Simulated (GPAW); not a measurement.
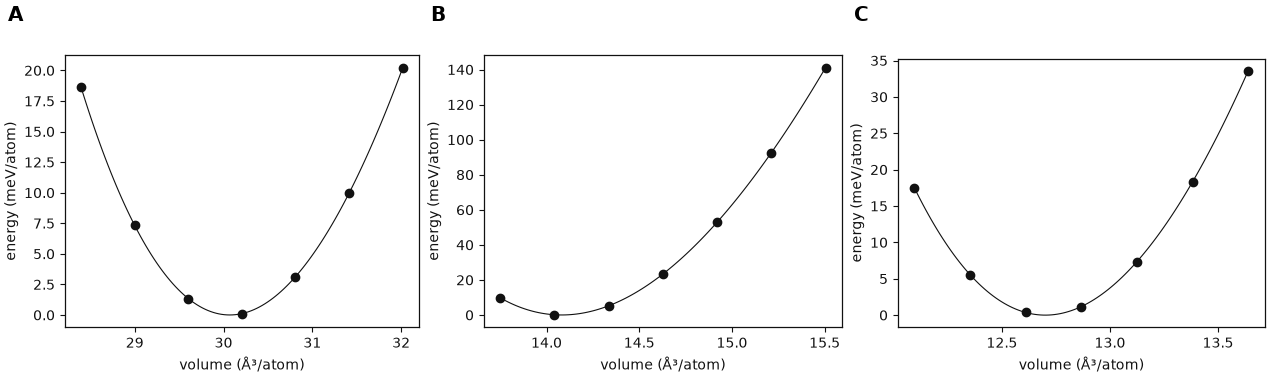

Each panel shows the energy against volume for one of these solids: BaTiO₃, Amm2 (No. 38); Ir, P6_3/mmc (No. 194); Sb, R-3m (No. 166).

How it was computed, with GPAW 26.7.0: PAW DFT in plane waves, on a grid or in atomic orbitals, no spin polarisation; energies at scaled volumes of the given cell, shape and fractions fixed, counted from the fit's minimum, third-order Birch-Murnaghan fit. Level: PBEsol.

Q: Which panel belongs to which solid?

A: A is Sb (energy from 0.11 meV/atom to 20.23 meV/atom, V0 30.07 Å³/atom, B0 57.6 GPa); B is Ir (energy from 0 meV/atom to 141 meV/atom, V0 14.08 Å³/atom, B0 382 GPa); C is BaTiO₃ (energy from 0.36 meV/atom to 33.54 meV/atom, V0 12.7 Å³/atom, B0 177 GPa).

For BaTiO₃, limits of the calculation: the atomic fractions, and in a volume scan the shape, are frozen while scaling, which makes layered, chain and framework solids too stiff.

For Ir, limits of the calculation: the atomic fractions, and in a volume scan the shape, are frozen while scaling, which makes layered, chain and framework solids too stiff.

For Sb, limits of the calculation: the atomic fractions, and in a volume scan the shape, are frozen while scaling, which makes layered, chain and framework solids too stiff.

Timing: 3 timed runs behind this (PBEsol equation of state; inputs of 2 to 5 atoms) took 1.8 to 6.8 min of wall time each, on 1 to 4 threads or MPI ranks of various Arm Neoverse and Intel Xeon processors. The hosts were shared with other jobs.
